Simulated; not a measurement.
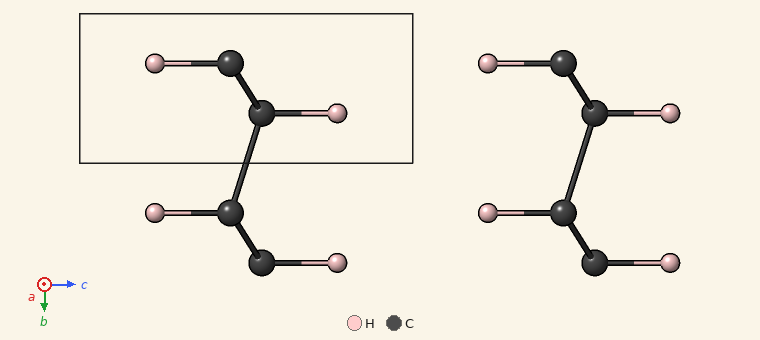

Projection along an edge of the hexagonal mesh, stacking direction c to the right. Every atom sits on one of the three columns of the mesh; call them A, B, C in the order in which they first turn up. The sequence starts with the first layer at or above the cell's origin.

HC: the input geometry of an electronic-structure calculation (not necessarily at equilibrium).

> List the layers of one repeat.

H(A) – C(A) – C(B) – H(B) (four layers in 4.87 Å).

Heights of the layers:

```
layer  atoms (column)  height (Å)  to next (Å)
    1            H(A)        1.10         1.11
    2            C(A)        2.21         0.46
    3            C(B)        2.67         1.11
    4            H(B)        3.77         2.20
```

The PBEsol single point behind this (4 atoms in its input) took 0.67 s of wall time on one thread (processor not recorded). The program was a development build.
